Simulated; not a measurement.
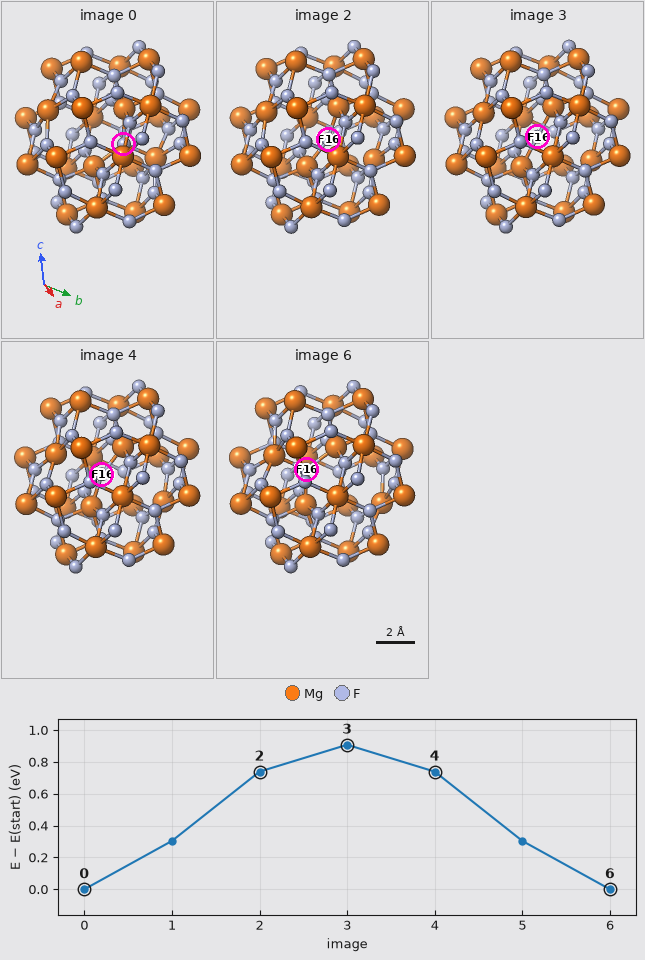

A search for the minimum-energy path of a defect cell of composition Mg8F15 (cell charge +1) with an F vacancy (23 atoms in the cell) by the nudged elastic band. Images are numbered from 0 (start) to 6 (end). The picture is a ball-and-stick view of the atoms within 5.2 Å of the middle of the path, seen slightly off an axis. The moving atom is ringed, with any periodic copies. Bonds to atoms that aren't drawn are left out.

These are results of an electronic-structure code, DFT PBE, scalar-relativistic, plane waves, PAW, not measurements. Settings: plane-wave cutoff 420 eV; k-point mesh 4 × 4 × 4; Gaussian smearing 0.05 eV; 5 movable images; no climbing image; force threshold 0.05 eV/Å; iteration limit 60.

What happens along the path, and what is the barrier?

It is a vacancy jump: a nearby atom moves into the empty site and leaves its own site empty. An F atom travels furthest, 2.03 Å from end to end, along −b, on a straight line. At the highest image its nearest neighbour (Mg) is 1.82 Å away, against 1.96 Å at the start, and the surrounding atoms stand up to 0.08 Å off the mean of their end positions. The two ends have the same energy, and the highest point, image 3, lies 0.91 eV above the start. The band converged in 4 iterations. The largest component of the band force went from 1.8 to 0.019 eV/Å. No image climbed, so unless symmetry puts the highest image on the saddle point, the true maximum along this path can be higher.

Limits of the set-up: the periodic images lie only 6.6 Å apart, so the values are limited by the cell's size; the cell is charged, on a uniform background, and energies carry no finite-size correction.

The run took 11 min on 4 threads of Arm Neoverse V2, on a shared host, peak memory 3.6 GiB.
